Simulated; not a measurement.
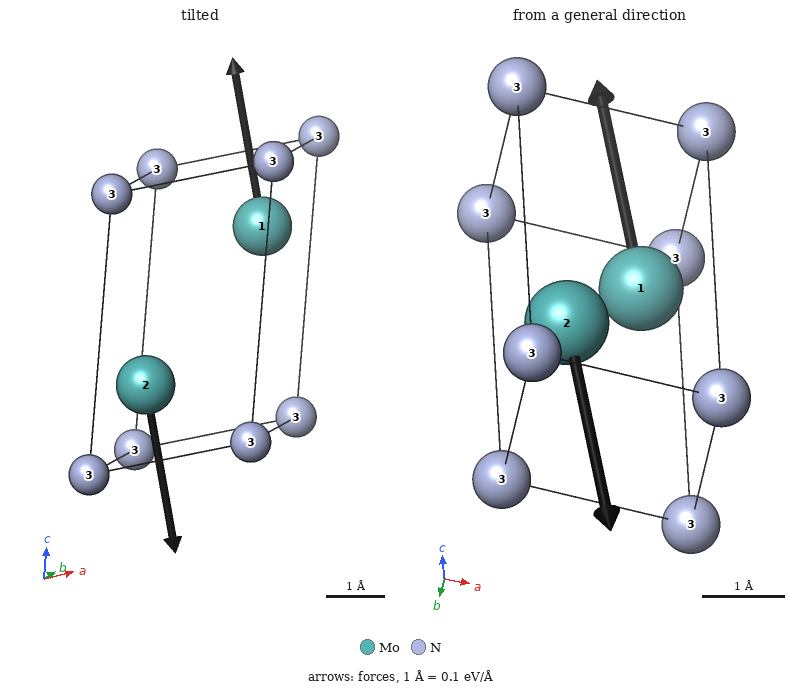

Structure drawing (spheres-only), viewed slightly off an axis and from a general direction. The lines enclose the cell (the run's own, in a reduced setting); boundary atoms appear with their images. The arrows are the computed forces on the atoms.

System: Mo₂N. Setup: unnamed code, DFT PBEsol, scalar-relativistic, plane waves, PAW; plane waves up to 420 eV, k-points about 0.10 Å⁻¹ apart, Gaussian smearing of 0.15 eV, no spin polarisation.

**Are the forces small enough to call this converged?**

No. The atoms still feel forces of up to about 0.25 eV/Å, far above a usual threshold of 0.01 to 0.03 eV/Å.

**Which atom is furthest from force balance?**

Mo1 and Mo2, about 0.25 eV/Å.

The model was built from a structure listed in the Materials Project. The cell was then strained or its atoms displaced on purpose. A calculation with the program used it as input.

Timing: the PBEsol single point behind this (3 atoms in its input) took 73 s of wall time on one thread of Intel Xeon at 2.5 GHz (Skylake/Cascade Lake), with a peak memory of 0.97 GiB. The host was shared, and the program was a development build.
